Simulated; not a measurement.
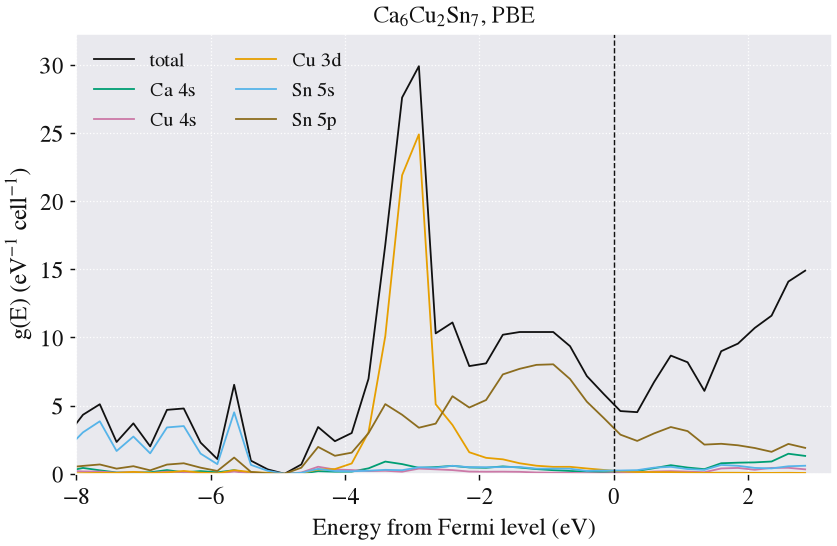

Density of states. Energies are counted from the Fermi level. The partial curves are projected on Löwdin-orthogonalised atomic shells; they sum to less than the total at higher energies, where shells without a projector contribute.

System: Ca6Cu2Sn7, space group C2/m (No. 12), 15 atoms in the cell, a database entry, rescaled.

Method: DFT with PBE, PAW plane waves, no spin polarisation, 7×5×3 k mesh, 420 eV cutoff.

### Metal or insulator, and how many states lie at the Fermi level?

It is a metal. The density of states at the Fermi level is about 5.2 per eV and cell (mean within 0.25 eV), or 0.35 per atom.

### What carries the states at the Fermi level?

By projected weight, the states within 0.3 eV of the Fermi level are Sn 5p (85 %); the projections cover about 80 % of the total there.

Run time: the run behind this (15 atoms in its input) took 4.1 min of wall time on one thread (processor not recorded). The program was a development build.
